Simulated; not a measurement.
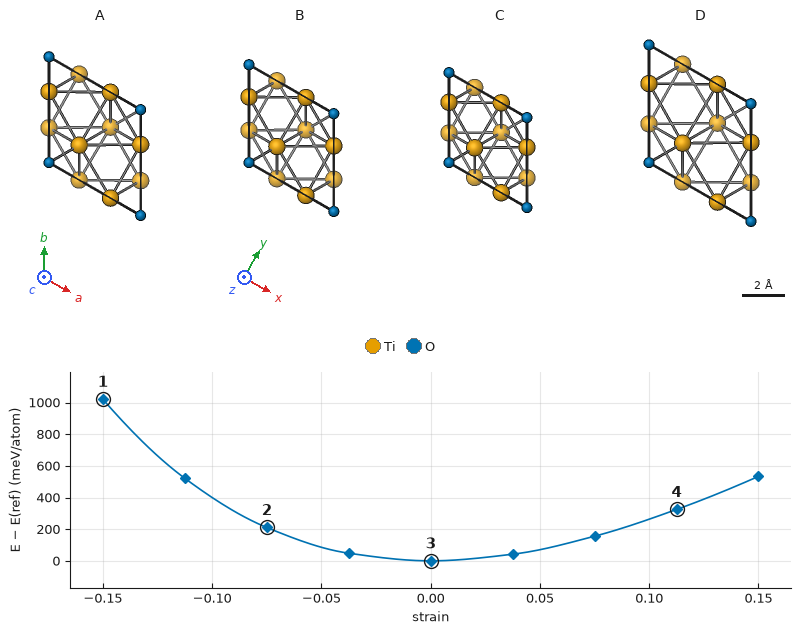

Energy scan for solid Ti$_{3}$O (P6_3/mcm), in which the cell is strained equally along x and y, with the atoms kept at their fractional coordinates. x, y and z are the Cartesian axes of the input. The frames are shuffled; the numbered points of the plot belong to them. Style: ball-and-stick. Shown: the cell of the calculation, along the c axis.

All numbers below come from DFT PBEsol, scalar-relativistic, plane waves, PAW. Settings: plane-wave cutoff 420 eV; k-point mesh 12 × 12 × 8; occupations gaussian; smearing width 0.15 eV; no spin polarisation. Energies (free energies at the smearing named) are counted from the relaxed crystal.

Question: Which frame belongs to which numbered point?

Answer: Point 1 is frame C (the strain −0.15, 1021 meV/atom); 2 is frame B (the strain −0.075, 211 meV/atom); 3 is frame A (the strain 0.00, 0 meV/atom); 4 is frame D (the strain 0.1125, 324 meV/atom). Of the computed points the lowest is at the strain 0.00, 0 meV/atom. The distortion keeps the space group P6_3/mcm. At the strain −0.15 the cell of the drawing goes a 5.065 → 4.306 Å, b 5.065 → 4.306 Å.

Time and hardware: 9 of the runs behind this (PBEsol single point; inputs of 8 atoms) needed 7.9 to 15 s of wall time each (median 12 s), on 2 threads of AMD EPYC 7R43 (Zen 3). The hosts were shared, so the times are rough. The program was a development build.
